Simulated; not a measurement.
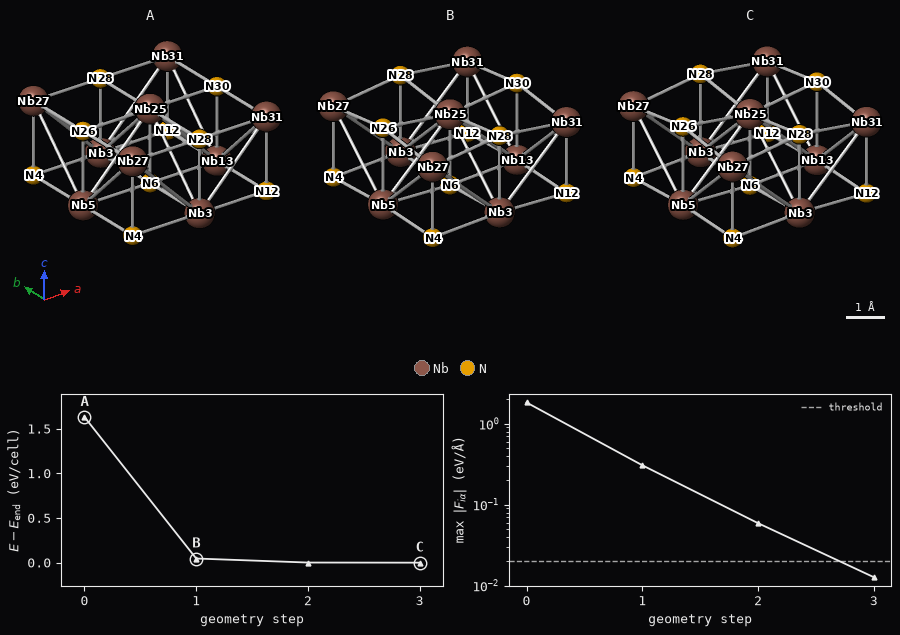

Frames of a constrained relaxation of a slab of composition NbN (cut from the Fm-3m phase), marked on the history of the run. A ball-and-stick model of the atoms within 4.2 Å of the atom that moves most (axes of the 1 × 2 repeat of the cell, outlined in the plane, without the vacuum (origin shifted)), seen from a free direction.

Case: flat (0 0 1) slab. 12 atoms are held fixed.

All numbers below come from DFT PBE, scalar-relativistic, plane waves, PAW.

Input
```yaml
crystal:
  lattice:
    - [13.2646291963, 0.0, 0.0]
    - [0.0, 4.4215430654, 0.0]
    - [0.0, 0.0, 18.6323145981]
  atoms:
    - { symbol: Nb, position: [0.1666666667, 0.0, 0.0805052959] }
    - { symbol: "N", position: [0.0, 0.0, 0.0805052959] }
    - { symbol: Nb, position: [0.1666666667, 0.5, 0.1991578402] }
    - { symbol: "N", position: [0.0, 0.5, 0.1991578402] }
    - { symbol: Nb, position: [0.0, 0.0, 0.1991578402] }
    - { symbol: "N", position: [0.1666666667, 0.0, 0.1991578402] }
    - { symbol: Nb, position: [0.0, 0.5, 0.0805052959] }
    - { symbol: "N", position: [0.1666666667, 0.5, 0.0805052959] }
    - { symbol: Nb, position: [0.5, 0.0, 0.0805052959] }
    - { symbol: "N", position: [0.3333333333, 0.0, 0.0805052959] }
    - { symbol: Nb, position: [0.5, 0.5, 0.1991578402] }
    - { symbol: "N", position: [0.3333333333, 0.5, 0.1991578402] }
    - { symbol: Nb, position: [0.3333333333, 0.0, 0.1991578402] }
    - { symbol: "N", position: [0.5, 0.0, 0.1991578402] }
    - { symbol: Nb, position: [0.3333333333, 0.5, 0.0805052959] }
    - { symbol: "N", position: [0.5, 0.5, 0.0805052959] }
    - { symbol: Nb, position: [0.8333333333, 0.0, 0.0805052959] }
    - { symbol: "N", position: [0.6666666667, 0.0, 0.0805052959] }
    - { symbol: Nb, position: [0.8333333333, 0.5, 0.1991578402] }
    - { symbol: "N", position: [0.6666666667, 0.5, 0.1991578402] }
    - { symbol: Nb, position: [0.6666666667, 0.0, 0.1991578402] }
    - { symbol: "N", position: [0.8333333333, 0.0, 0.1991578402] }
    - { symbol: Nb, position: [0.6666666667, 0.5, 0.0805052959] }
    - { symbol: "N", position: [0.8333333333, 0.5, 0.0805052959] }
    - { symbol: Nb, position: [0.1666666667, 0.0, 0.3178103844] }
    - { symbol: "N", position: [0.0, 0.0, 0.3178103844] }
    - { symbol: Nb, position: [0.0, 0.5, 0.3178103844] }
    - { symbol: "N", position: [0.1666666667, 0.5, 0.3178103844] }
    - { symbol: Nb, position: [0.5, 0.0, 0.3178103844] }
    - { symbol: "N", position: [0.3333333333, 0.0, 0.3178103844] }
    - { symbol: Nb, position: [0.3333333333, 0.5, 0.3178103844] }
    - { symbol: "N", position: [0.5, 0.5, 0.3178103844] }
    - { symbol: Nb, position: [0.8333333333, 0.0, 0.3178103844] }
    - { symbol: "N", position: [0.6666666667, 0.0, 0.3178103844] }
    - { symbol: Nb, position: [0.6666666667, 0.5, 0.3178103844] }
    - { symbol: "N", position: [0.8333333333, 0.5, 0.3178103844] }
basis:
  ecutwfc: 420
kpoints:
  mp_grid: { grid: [3, 8, 1] }
hamiltonian:
  xc: pbe
scf:
  occupations: { method: gaussian, width: 0.1 }
output:
  forces: true
  eigenvalues: true
  populations: true
  write_density: true
  write_potential: true
  elf: true
  volumetric_format: npy
relax:
  adjacent_minimum: "off"
  f_tol: 0.02
  max_steps: 45
  constraints: [{ sites: [0, 1, 6, 7, 8, 9, 14, 15, 16, 17, 22, 23] }]
efield:
  axis: 3
  dipole_correction: true
  ramp_width: 0.04
```

Command:
```bash
dft run input.yaml --threads 4 --pin off --max-ram 11264MiB --backend cpu --events-out ev --progress --plain --runs-dir out
```

**Describe the path.**

The largest moves, 0.16 Å, are those of Nb25, Nb27, Nb29, Nb31, Nb33 and Nb35. Nb25 goes along the normal (−c). By element the largest moves are Nb 0.16 Å, N 0.14 Å. The lattice vectors keep their values. Among the contacts that change: Nb13–Nb25 3.127 → 3.006 Å, Nb13–N30 2.211 → 2.329 Å, N12–Nb31 2.211 → 2.125 Å, N26–Nb27 2.211 → 2.230 Å. The energy falls by 1.631 eV per cell of the calculation in 3 geometry steps. The largest force component left free by the constraints goes from 1.8 to 0.013 eV/Å. The run took 2.3 min on 4 threads of Intel(R) Xeon(R) 6975P-C (Granite Rapids), on a shared host, peak memory 4.5 GiB. From step 0 to 1: Nb atoms move most (0.16 Å), energy −1.585 eV per cell of the calculation. From step 1 to 3: N atoms move most (0.04 Å), energy −46.5 meV per cell of the calculation.

```csv
step,"E − E(0), meV/atom","largest force component, eV/Å"
0,0.00,1.8332
1,-44.02,0.3070
2,-45.28,0.0590
3,-45.32,0.0127
```
